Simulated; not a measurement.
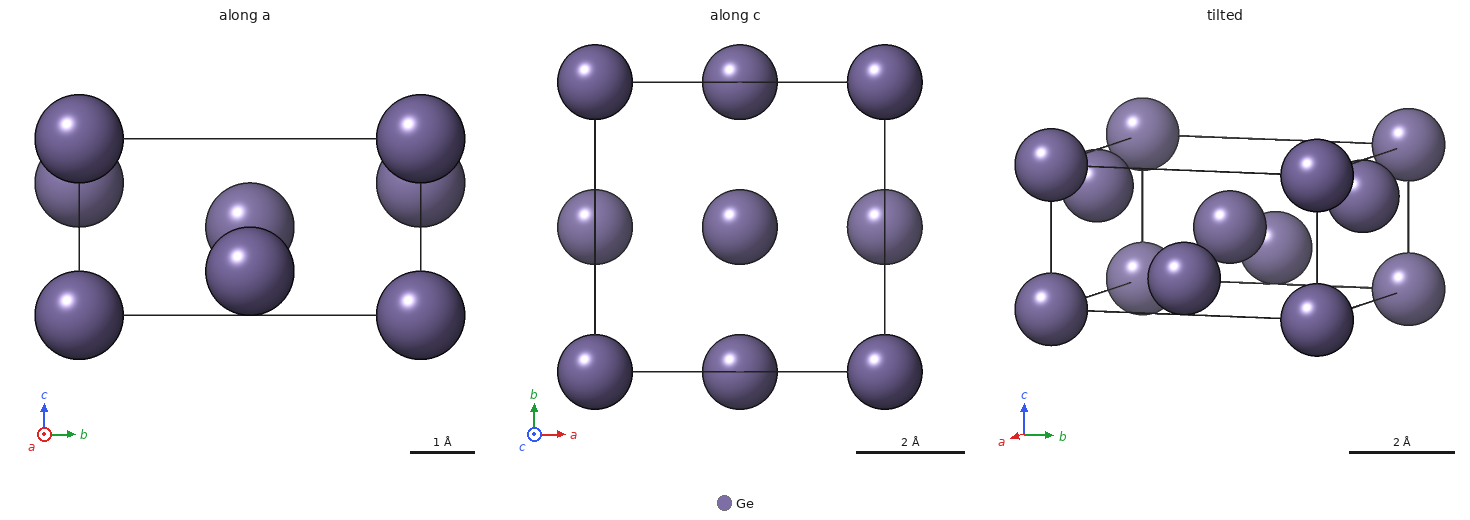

Spheres-only drawing of the structure, looking along the a axis, along the c axis and slightly off an axis. The lines enclose the conventional unit cell; boundary atoms appear with their images.

Caption:

- The element is germanium.
- Its lattice is body-centred tetragonal, its space group I4_1/amd (No. 141).
- Its structure type: β-tin type.
- The cell holds four atoms.
- Ge bonds to six Ge at about 2.8 Å.

The structure was taken from a structure listed in the Materials Project. The cell was then strained or its atoms displaced on purpose. It was run through an electronic-structure code as a DFT input.

At this level of theory the run's own cell isn't at rest (stretched, at -6 GPa), so its distances can differ from those at equilibrium, the more so the softer the solid.

Cost: the PBEsol single point behind this (2 atoms in its input) took 14 s on one thread of Intel Xeon Platinum 8488C (Sapphire Rapids), with a peak memory of 0.69 GiB. The host was shared, and the program was a development build.
